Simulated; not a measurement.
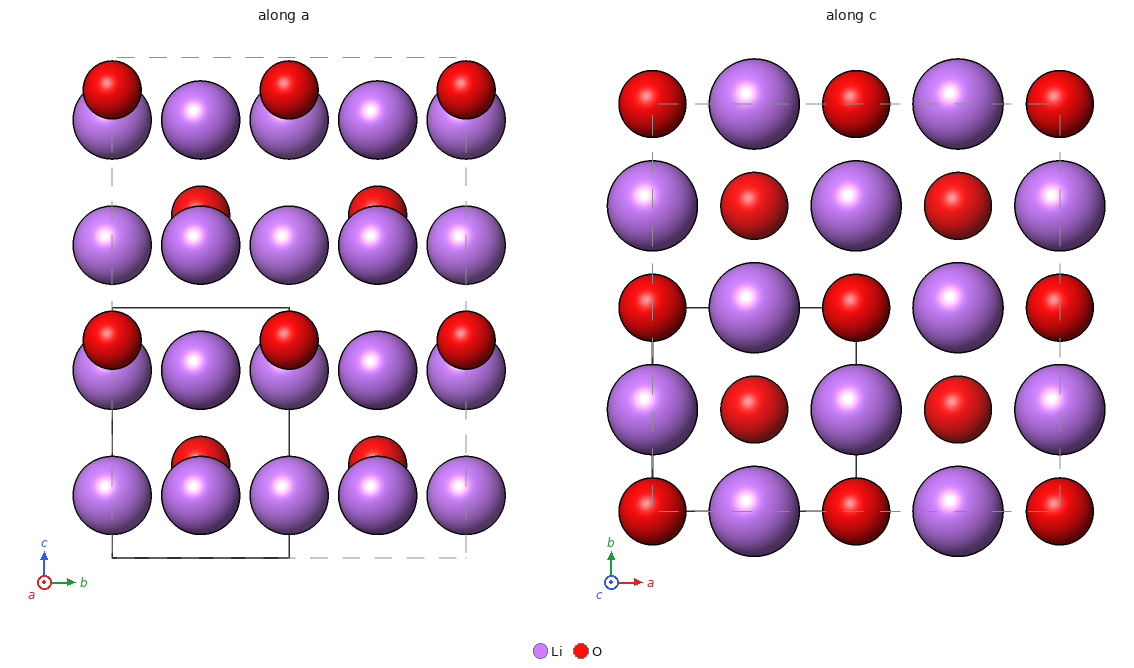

Structure drawing (spheres-only), viewed along the a axis and along the c axis. The picture spans 2×2×2 cells, one conventional unit cell being drawn with solid lines.

Li2O, space group I4mm (No. 107), a = 3.27 Å, b = 3.27 Å, c = 4.62 Å, α = 90.00°, β = 90.00°, γ = 90.00°.

Theory: DFT PBEsol, scalar-relativistic, plane waves, PAW. Numerical settings: a 420 eV plane-wave basis, k-points about 0.29 Å⁻¹ apart, Gaussian smearing of 0.05 eV, no spin polarisation.

How large a gap does the method give, if there is one?

An insulator at this level, with a gap of 4.15 eV on the k-mesh (the true edges may lie between mesh points, so the gap can be somewhat smaller).

How far is the cell from zero pressure?

The computed pressure is 13.9 GPa (compressed: it would expand). The stress isn't hydrostatic: its largest component is 19.3 GPa in size.

It goes back to a structure as deposited in the Crystallography Open Database. The cell was then strained or its atoms displaced on purpose. The program was used for an electronic-structure calculation on it.

At this level of theory the cell isn't at rest (compressed, at 14 GPa and force components up to 2.3 eV/Å), so its distances can differ from those at equilibrium, the more so the softer the solid.

The PBEsol single point behind this (3 atoms in its input) took 1 s of wall time on one thread (processor not recorded). The program was a development build.
